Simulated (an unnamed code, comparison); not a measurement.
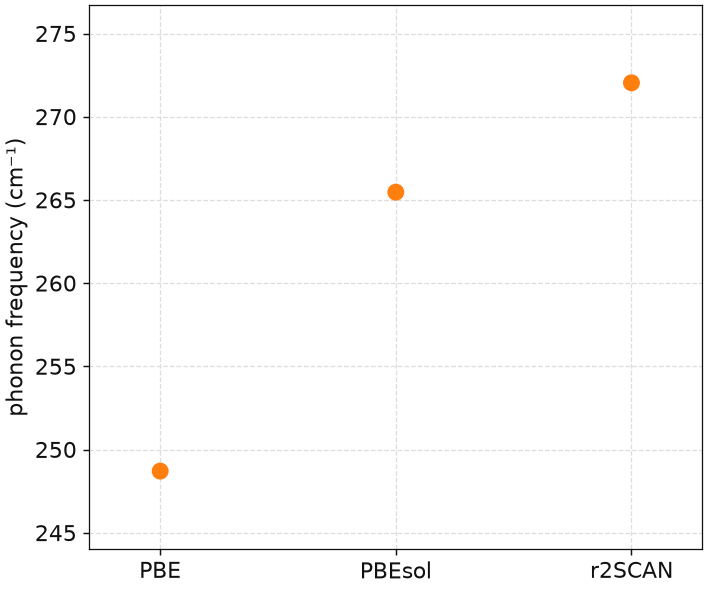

The plot gives the phonon frequency (A2u no.1) of Ga₂O₃ (alpha, corundum), space group R-3c (No. 167) by several levels of theory; the measured value is left out.

Structure:
```
CELL_PARAMETERS angstrom
2.49973 1.44322 4.50032
-2.49973 1.44322 4.50032
0.00000 -2.88643 4.50032
ATOMIC_POSITIONS crystal
Ga 0.35596 0.35596 0.35596
Ga 0.14404 0.14404 0.14404
Ga 0.64404 0.64404 0.64404
Ga 0.85596 0.85596 0.85596
O 0.55260 0.94740 0.25000
O 0.25000 0.55260 0.94740
O 0.94740 0.25000 0.55260
O 0.44740 0.05260 0.75000
O 0.75000 0.44740 0.05260
O 0.05260 0.75000 0.44740
```

How it was computed, with the unnamed code: density functional and related methods for the ideal system with static nuclei, beside a published experiment.

measurement temperature 300 K.

The measurement: infrared spectroscopic ellipsometry; epitaxial films on m-plane and c-plane sapphire.

Settings: PBE: 420 eV, k mesh 9×9×9, own relaxed cell; PBEsol: 420 eV, k mesh 6×6×6, own relaxed cell; r2SCAN: 500 eV, k mesh 6×6×6, own relaxed cell.

Where a cell is printed it is the start; the values come from the cell relaxed at the level named.

What does the experiment give, and which level comes nearest?

The measured value is 270.8 ± 0.1 cm⁻¹. Nearest: r2SCAN. From nearest to farthest: r2SCAN 272.0 (+0.5 %); PBEsol 265.5 (−2.0 %); PBE 248.7 (−8.2 %) (values in cm⁻¹). The measurement lies within the span of the levels.

Note: about the measurement and the calculation: same mode; the paper's A2u-2 is the lower A2u level; runs made as convergence tests (coarser mesh, lower cutoff, thinner slab) are left out here.

Notes kept with the whole set of runs made for this paper; some concern runs or levels that aren't shown here:
- Warning in the output of PBE, coarse k mesh gamma on 3×3×3: WARN: field response: ε∞ stands inside a basis, on 6×6×6 points; the force constants stand on the 3×3×3 k-mesh, whose period is 10.74 times the interband length at k = (0.0000, 0.0000, 0.0000), direct gap 2.636 eV, under 14: take them and everything formed from them as unconverged, and compare with a denser kpoints.mp_grid
- The levels marked 'coarse k mesh' or 'cutoff lowered' are unconverged on purpose, to show what the saving costs.
- The runs used are flagged as follows: the k mesh is coarse for the response to a field (PBE, coarse k mesh gamma on 3×3×3).
- A check of the database entry that serves as start cell says: measured hot, at 773 K. It is no reference to that extent; relaxed levels don't depend on it.
- Finished on this crystal but giving none of the quantities compared: PBEsol+SOC, G0W0 on PBE, dielectric-dependent PBE0, r2SCANh.

Time and hardware: 12 of the runs behind this (unnamed code) took 10 s to 38 min of wall time each (median 1.9 min), on 1 to 4 threads of various AMD EPYC, Arm Neoverse and Intel Xeon processors. Among them: PBEsol cell relaxation (10 atoms), 10 s on 4 threads; r2SCAN cell relaxation (10 atoms), 12 s on 4 threads; PBE cell relaxation (2 runs, 10 atoms), 10 to 34 s each on 1 to 4 threads; r2SCAN phonon run, 7.7 min on 4 threads; PBEsol phonon run, 8.7 min on 4 threads; PBE phonon run (2 runs), 3.3 to 38 min each on 1 to 4 threads. Launch command of the longest: `dft run input.yaml --threads 4 --pin off --max-ram 10240MiB --backend cpu --events-out ev --progress --plain --runs-dir out`. Each time covers all that its run computed. The hosts were shared, and the unnamed code was a development build.
